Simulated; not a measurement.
Single-point calculation of CsI

System: CsI (2 atoms in the cell).
Method: DFT r2SCAN, scalar-relativistic, plane waves, PAW, no spin polarisation.

The structure derives from an entry of the Crystallography Open Database. It belongs to a series of runs on one base structure; here: atom 1 (Cs) moved by (-0.300, -0.150) A along x and y. Figures and captions count atoms from 1; the log counts them from 0 in places.

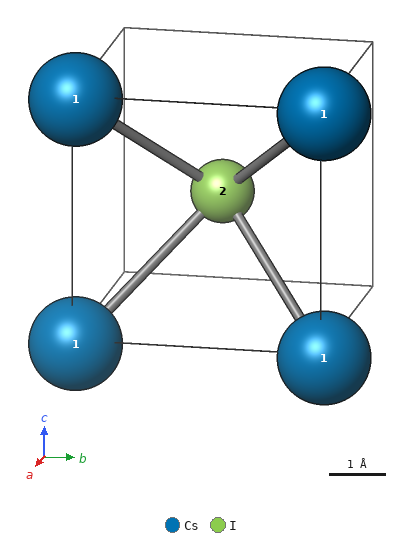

The input geometry (ball-and-stick view of the cell of the calculation, set on other vectors, seen slightly off an axis; atoms are numbered from 1 in the order of the input). An atom can appear more than once, as a periodic image. Near neighbours in the periodic cell (some may lie outside the picture): Cs has 8 I at 3.70 to 4.22 Å; I has 8 Cs at 3.70 to 4.22 Å.

**Results in brief**

- outcome: converged
- space group (tolerance 0.01 Å): Pm (6)
- electrons treated: 26
- free energy: −13217.4509 eV
- Fermi energy: 5.962 eV
- gap on the k-point mesh: 4.63 eV
- pressure: 0.79 GPa
- largest force (length of the vector): 0.338 eV/Å
- hardware: 1 thread of Arm Neoverse V1, 24 GiB of memory available, shared host
- wall time: 35 s
- peak memory: 0.55 GiB

**Input**
```yaml
crystal:
  lattice:
    - [4.5667, 0.0, 0.0]
    - [0.0, 4.5667, 0.0]
    - [0.0, 0.0, 4.5667]
  atoms:
    - { symbol: Cs, position: [-0.0656929511, -0.0328464756, 0.0] }
    - { symbol: I, position: [0.5, 0.5, 0.5] }
basis:
  ecutwfc: 500
kpoints:
  mp_grid: { grid: [6, 6, 6] }
hamiltonian:
  xc: r2scan
scf:
  occupations: { method: gaussian, width: 0.05 }
output:
  forces: true
  stress: true
  eigenvalues: true
```

Launch command:
```bash
dft run input.yaml --threads 1 --pin off --max-ram 2560MiB --backend cpu --events-out ev --progress --plain --runs-dir out
```

**Log**
```
Engine: dft, aarch64-unknown-linux-gnu
Pseudopotentials: kind: paw
Pseudopotential: Cs, paw, valence charge 9, recommended cutoff 500 eV (meta_gga), Cs.paw
Pseudopotential: I, paw, valence charge 17, recommended cutoff 500 eV (meta_gga), I.paw
Functional definition: r2SCAN
  parameter k0 = 0.174
  parameter k1 = 0.065
  parameter a1 = 4.9479
  exchange = r2scan_x(k0 = k0, k1 = k1, a1 = a1)
  correlation = r2scan_c
Crystal: 2 atoms, lattice volume = 95.237 Å³
Basis set: ecut = 500 eV, 2469 PW (Γ), exchange–correlation on 144×144×144 points (64 copies of the dense FFT grid, shifted against one another)
Bands: 17, of which v1, the nominal top of the filled ones, is band 13 counted from 1 (12 counted from 0)
Symmetry: 2 space group operations
Space group: Pm (ITA 6), of the structure as read, at distance tolerance 4.6e-5 Å
k-points: 80 of 216 (time reversal used)
Non-local potential: Cs, projectors of the file, l = 0: 3, l = 1: 2, l = 2: 2, l = 3: 2
Non-local potential: I, projectors of the file, l = 0: 2, l = 1: 2, l = 2: 2, l = 3: 2
PAW form: soft (Blöchl's): semilocal exchange-correlation on the pseudo side does not see the compensation charge
PAW frozen core: Cs, regenerated for the run's functional (the file was generated under x = pbe(κ = 0.804, μ = 0.2195149727645171), c = pbe(β = 0.06672455060314922))
PAW frozen core: I, regenerated for the run's functional (the file was generated under x = pbe(κ = 0.804, μ = 0.2195149727645171), c = pbe(β = 0.06672455060314922))
PAW one-centre angular grid: Cs, 302 points (default); XC on 160 Gauss nodes
PAW one-centre angular grid: I, 590 points (default); XC on 160 Gauss nodes
Initial density: superposition of atomic densities (neutral atoms: chi_scale 0, normalization atom), corrected by the library's trained network
Initial wavefunctions: pseudopotential atomic-orbital guess
Functional: x = r2scan, c = r2scan; τ floored in thin density (d = 2e-4 eV/Å³)
SCF iter   1: F=—  HF=-13217.437885 eV  |F-HF|=—  |Δ(HF+E_count)|=         —  Δρ=2.50e-3  dr2=6.55e-3  dr2_τ=7.25e-4  ethr=1.77e-3  ⟨swp⟩=7.6  Hψ=8012  notcnv=0
preconditioner: auto → Resta (q_TF=auto, 2.197 Å⁻¹)  ε∞=2.5  [insulator: Δε(μ)=4.679 eV  Ē_g=11.556 eV  σ=0.050 eV  W_gap=1.00  n_scr=18 (ndim 8)  ℏωp=14.2 eV  f_vac=0.028  D(μ)=0.00/eV (n_scr^D=0)  ε∞_Penn≈2.5]
SCF iter   2: F=—  HF=-13217.451241 eV  |F-HF|=—  |Δ(HF+E_count)|=   1.34e-2  Δρ=1.22e-3  dr2=1.67e-3  dr2_τ=7.41e-5  ethr=2.52e-5  ⟨swp⟩=2.6  Hψ=3048  notcnv=0
SCF iter   3: F=—  HF=-13217.450852 eV  |F-HF|=—  |Δ(HF+E_count)|=   3.88e-4  Δρ=2.26e-4  dr2=4.65e-5  dr2_τ=5.79e-6  ethr=6.42e-6  ⟨swp⟩=2.8  Hψ=2586  notcnv=0
SCF iter   4: F=—  HF=-13217.450889 eV  |F-HF|=—  |Δ(HF+E_count)|=   3.67e-5  Δρ=9.78e-5  dr2=1.28e-5  dr2_τ=2.28e-7  ethr=1.79e-7  ⟨swp⟩=2.5  Hψ=2451  notcnv=0
SCF iter   5: F=—  HF=-13217.450888 eV  |F-HF|=—  |Δ(HF+E_count)|=   1.37e-6  Δρ=1.91e-5  dr2=4.52e-7  dr2_τ=1.46e-8  ethr=4.93e-8  ⟨swp⟩=2.0  Hψ=2400  notcnv=0
SCF iter   6: F=-13217.450888 eV  HF=-13217.450888 eV  |F-HF|=1.58e-8  |Δ(HF+E_count)|=   3.35e-7  Δρ=3.67e-6  dr2=1.75e-8  dr2_τ=5.19e-10  ethr=3.85e-10  ⟨swp⟩=8.4  Hψ=7171  notcnv=0
SCF 1 converged in 6 iterations: F = -13217.450888 eV  dr2 = 1.75e-8
  greatest PAW one-centre occupation: 0.999 electrons in one spin orbital (limit 2), on the I atom at site 1 (counted from 0), in its partial waves of l = 2
```

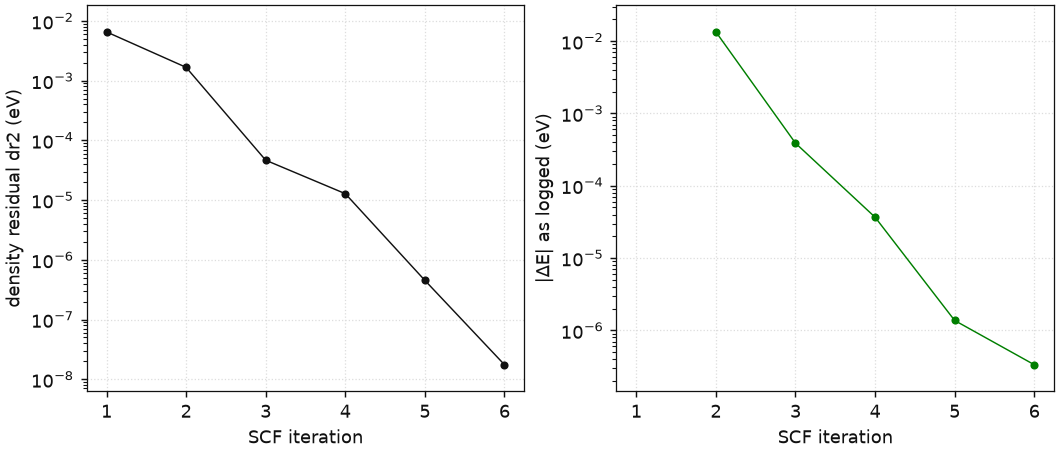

Convergence of the self-consistent field: density residual dr2 and size of the energy change against the SCF iteration. The residual falls at every step.

```
SCF converged after 6 iterations
Free energy (F): -13217.450888 eV
Harris-Foulkes:  -13217.450888 eV  (|F-HF|=1.58e-8)
Internal energy: -13217.450888 eV  (E = F + TS)
E sigma→0 (E₀):  -13217.450888 eV
Fermi energy:    5.962470 eV
--- Per-component energies (eV) ---
  E_band       = -453.644828
  E_kinetic    = 331.963932
  E_local      = -2457.658622  (includes V_loc(G=0)·N_el)
  E_nonlocal   = -60.769408
  E_hartree    = 1222.654057
  E_xc         = -284.426157
  E_vxc        = -278.637617  (∫ρ·V_xc dr)
  E_paw        = -9932.780413  (= ΣΔE_a)
  E_vpaw       = -448.720353  (= ΣTr[D̂ρ^β])
  E_aug_tail   = -0.000033  (compensation charges beyond the density's cutoff)
  E_vtau       = 14.872576  (kinetic-family band-sum trace: ∫τ·v_τ [+ j·A + Jᵃ·Aᵃ] dr)
  E_ewald      = -2036.557177
  E_core_change = 0.122932  (= ΣΔE_core)
  E_smearing   = -0.000000  (= −TS)
  E_closure    = -0.000000  (closes the sum)
  Σ components = -13217.450888   (vs F -13217.450888, Δ=0.00e0)
--- Forces (eV/Å), atoms counted from 1 ---
  atom   1  Cs     0.29283957     0.16835264     0.00000000
  atom   2  I     -0.29293054    -0.16837310     0.00000000
  max |Σ_I F_I| component: 9.10e-5 eV/Å
--- Stress (GPa, compression-positive) ---
        0.665085       0.351366       0.000000
        0.351366       0.825692       0.000000
        0.000000       0.000000       0.893746
  P = ⅓ Tr σ = 0.7948 GPa (7.948 kbar)
--- Band table (eV; the first three rows and the last of 80) ---
  k-point 0: bands = ["-40.0632", "-40.0626", "-40.0622", "-40.0604", "-40.0601", "-17.2355", "-7.3044", "-3.5878", "-3.5839", "-3.5747", "3.5244", "3.5730", "3.5732", "8.2795", "8.3059", "8.4716", "12.0553"]
  k-point 1: bands = ["-40.0632", "-40.0626", "-40.0622", "-40.0604", "-40.0600", "-17.2287", "-7.3100", "-3.6297", "-3.5663", "-3.5536", "3.1250", "3.5094", "3.5409", "8.5627", "8.7913", "8.9750", "11.9508"]
  k-point 2: bands = ["-40.0633", "-40.0626", "-40.0622", "-40.0603", "-40.0600", "-17.2151", "-7.3239", "-3.6721", "-3.5377", "-3.5332", "2.4331", "3.4504", "3.4833", "8.9368", "9.9141", "10.2545", "11.3166"]
  k-point 79: bands = ["-40.0633", "-40.0627", "-40.0623", "-40.0601", "-40.0598", "-17.1624", "-7.0126", "-3.8554", "-3.8486", "-3.8373", "2.3592", "2.3933", "2.4019", "11.0977", "11.1151", "11.4583", "12.2646"]
```

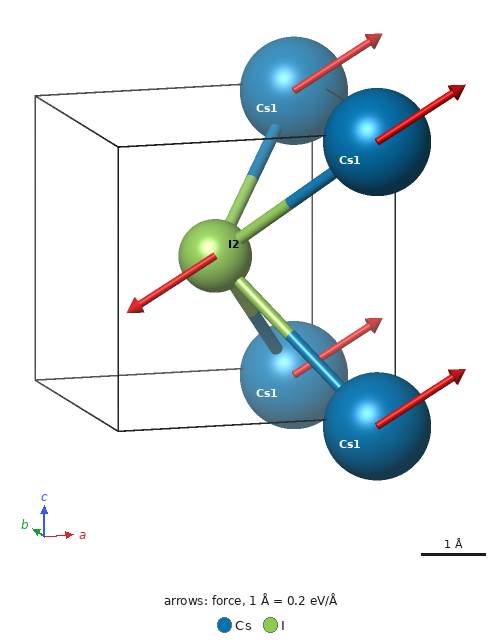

Forces on the atoms as red arrows (ball-and-stick view of the cell of the calculation, set on other vectors, seen slightly off an axis; atoms are numbered from 1 in the order of the input). The largest act on I2 (0.34 eV/Å); Cs1 (0.34 eV/Å). The geometry is not a stationary point of this energy.
